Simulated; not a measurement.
```cif
data_structure
_symmetry_space_group_name_H-M 'P 1'
_symmetry_Int_Tables_number 1
_cell_length_a 3.5216
_cell_length_b 3.6248
_cell_length_c 2.2304
_cell_angle_alpha 90.000
_cell_angle_beta 127.198
_cell_angle_gamma 90.000
_cell_volume 22.68
loop_
_atom_site_label
_atom_site_type_symbol
_atom_site_fract_x
_atom_site_fract_y
_atom_site_fract_z
_atom_site_occupancy
B1 B 0.50000 0.50000 0.00000 1
B2 B 0.00000 0.00000 0.00000 1
N1 N 0.50000 0.75000 0.50000 1
N2 N 0.00000 0.25000 0.50000 1
```

Space group C2; a structure from a database of computed crystals, not necessarily the ambient phase; changed on purpose from its base cell (engineering shear strain xz -0.2250, normal strain along z -0.0350); not relaxed (largest force 0.9 eV/Å); computed pressure about 41 GPa in this cell.

The calculation used DFT PBE, scalar-relativistic, plane waves, PAW.

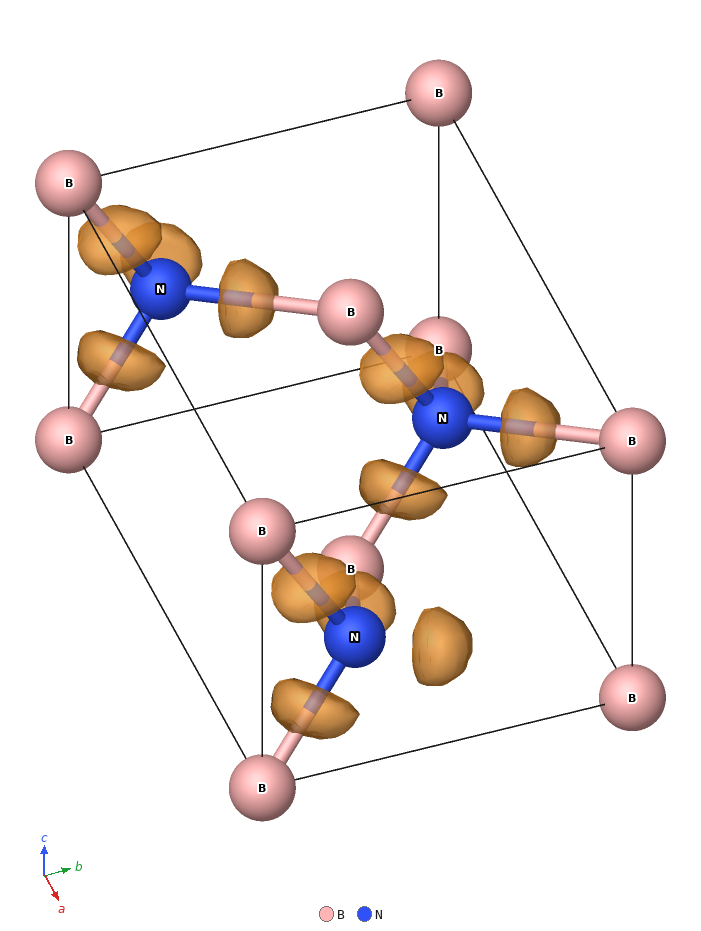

BN. Isosurface of the electron localisation function at 0.85 (orange), seen at an oblique angle. Only the valence region is drawn (cores and ρ < 0.01 e/Å³ removed). Sticks mark near contacts.

In a PAW calculation such maps are meaningful between the atoms, not at the nuclei.

Q: Describe the localisation domains.

A: The surface consists of eight regions between bonded B–N atoms (shared pairs), counted in one cell of 4 atoms. Any copies at cell faces, edges or corners count once.

Values along the shortest contacts:
B–N (1.44 Å): the ELF peaks at about 0.95 between the atoms: a polar covalent bond.

Q: Metal or insulator at this level of theory?

A: It is gapped, with a Kohn–Sham gap of 1.7 eV on the k-point mesh, an upper bound to the gap of this method.

Timing: the PBE single point behind this (2 atoms in its input) took 2.6 s (wall time) on one thread of AMD EPYC 9R45 (Zen 5), with a peak memory of 0.41 GiB. Launch command: `dft run input.yaml --threads 1 --pin off --max-ram 2048MiB --backend cpu --events-out ev --progress --plain --runs-dir out`. The host was shared with other jobs. The program was a development build.
